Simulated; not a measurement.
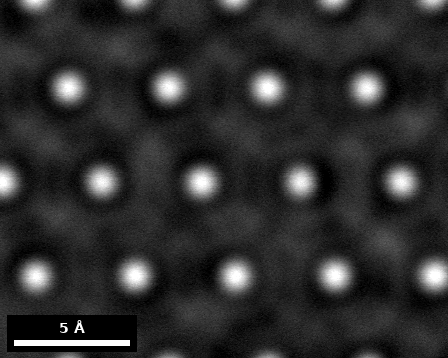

Phase-contrast TEM-like image of Rb (Fm-3m, No. 225). Simulated in the weak-phase-object approximation with neutral-atom potentials: 80 kV, Cs = −13 µm, defocus +88 Å (negative is underfocus), defocus spread 15 Å, aperture 0.86 1/Å. Shot noise, a slight drift and the speckle of an amorphous layer were added. Atomic positions: coordinates from a relaxation with the program, DFT PBEsol, scalar-relativistic, plane waves, PAW.

```
CELL_PARAMETERS angstrom
7.02746 0.00000 0.00000
0.00000 7.02746 0.00000
0.00000 0.00000 7.02746
ATOMIC_POSITIONS crystal
Rb 0.00000 0.00000 0.00000
Rb 0.00000 0.50000 0.50000
Rb 0.50000 0.00000 0.50000
Rb 0.50000 0.50000 0.00000
```

Q: Along which zone axis is the crystal seen: [001], [211] or [110]? (Directions equivalent by symmetry count as one.)

A: [110]. The projected cells are 3.51 × 3.51 Å, 90° for [001]; 2.48 × 4.06 Å, 90° for [211]; 4.30 × 4.30 Å, 109° for [110], and the image repeats as the [110] one does.

The PBEsol cell relaxation behind this took 3.6 s of wall time on one thread (processor not recorded). The program was a development build.
